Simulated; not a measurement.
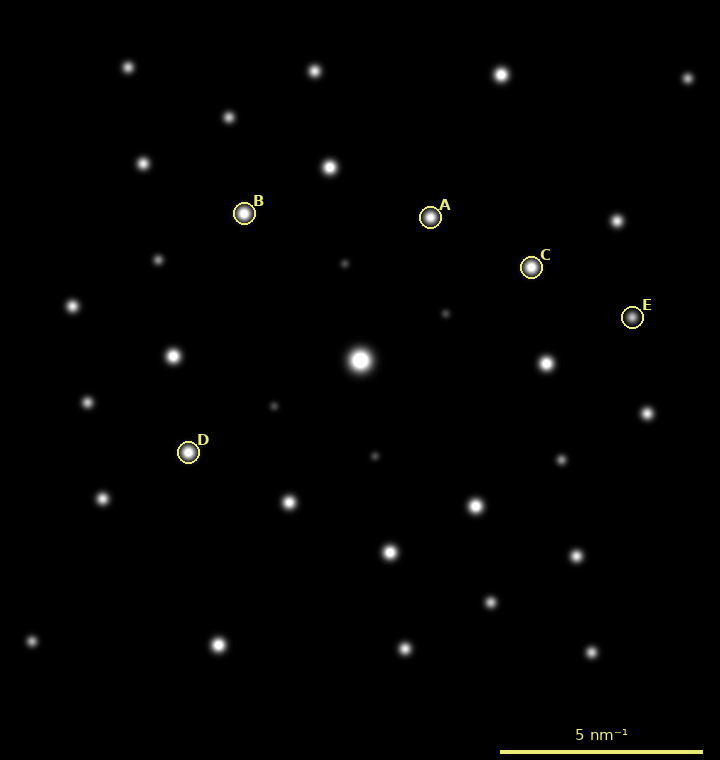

Computed electron diffraction pattern, 200 kV, single scattering only, B = 0.3 Å². The zone axis points towards the electron source and the pattern is seen from the source side.

The sample is YNi2, space group Fd-3m (No. 227), a = 7.154 Å. Structure: the input geometry of an electronic-structure calculation (not necessarily at equilibrium).

Spot A is indexed -2 2 0 and spot B -1 1 3.

Question: What are the indices of the remaining marked spots?

Answer: C = (4/3)A − (2/3)B = -2 2 -2 (d = 2.065 Å). D = −(4/3)A + (2/3)B = 2 -2 2 (d = 2.065 Å). E = (5/3)A − (4/3)B = -2 2 -4 (d = 1.460 Å).

Question: Which zone axis is this?

Answer: The cross product of A and B is parallel to [110]; every spot obeys hu + kv + lw = 0.

The run behind this (6 atoms in its input) needed 49 s (wall time) on 2 threads (processor not recorded). The program was a development build.
